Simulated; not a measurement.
Consider BiTe.

The calculation's input:

```
crystal:
  lattice:
    - [0.0, 3.235, 3.235]
    - [3.235, 0.0, 3.235]
    - [3.235, 3.235, 0.0]
  atoms:
    - { symbol: Bi, position: [0.0, 0.0, 0.0] }
    - { symbol: Te, position: [0.5, 0.5, 0.5] }
basis:
  ecutwfc: 420
kpoints:
  mp_grid: { grid: [12, 12, 12] }
hamiltonian:
  xc: pbe
scf:
  occupations: { method: gaussian, width: 0.1 }
output:
  forces: true
  stress: true
  eigenvalues: true
  write_density: true
  write_potential: true
  elf: true
  volumetric_format: npy
relax:
  adjacent_minimum: "off"
  f_tol: 0.005
  max_steps: 80
  cell: { stress_tol: 0.05 }
```

Run with:

```sh
dft run input.yaml --threads 4 --pin off --max-ram 10240MiB --backend cpu --events-out ev --progress --plain --runs-dir out
```

Below, planes, directions and counts refer to the conventional cell (a = 6.50 Å, b = 6.50 Å, c = 6.50 Å, α = 90.00°, β = 90.00°, γ = 90.00°).

The fields are those of the run's last geometry, not of the input's.

Space group Fm-3m; computed without spin polarisation.

All numbers below come from DFT PBE, scalar-relativistic, plane waves, PAW.

> What will maps of the valence pseudo-density and electron localisation function show?

Bi–Te (3.25 Å): ρ is about 0.21 e/Å³ halfway; the ELF peaks at about 0.65 in the valence shell of Te, 1.3 Å from its nucleus, and drops to about 0.35 between the two atoms.

> Does the calculation make it a metal, or give it a gap?

It has no gap at the Fermi level at this level of theory.

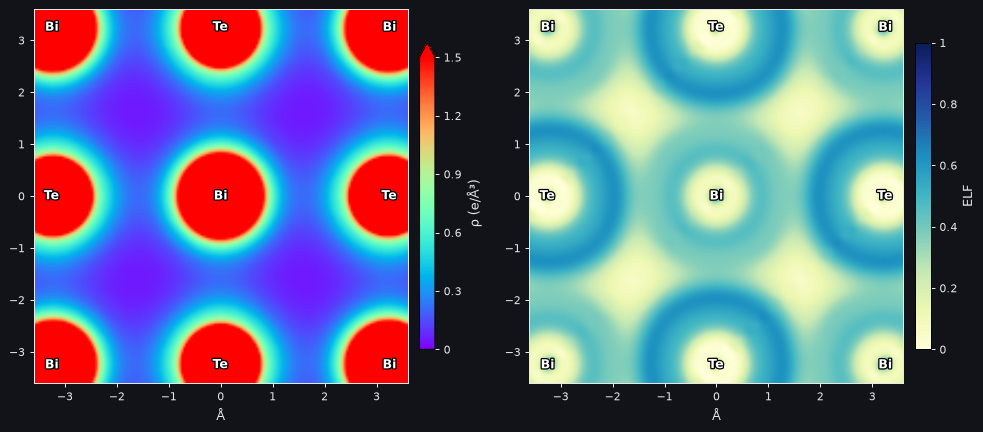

Computed valence pseudo-density and electron localisation function on the (010) plane of the conventional cell, in this order. 

In a PAW calculation such maps are meaningful between the atoms, not at the nuclei.
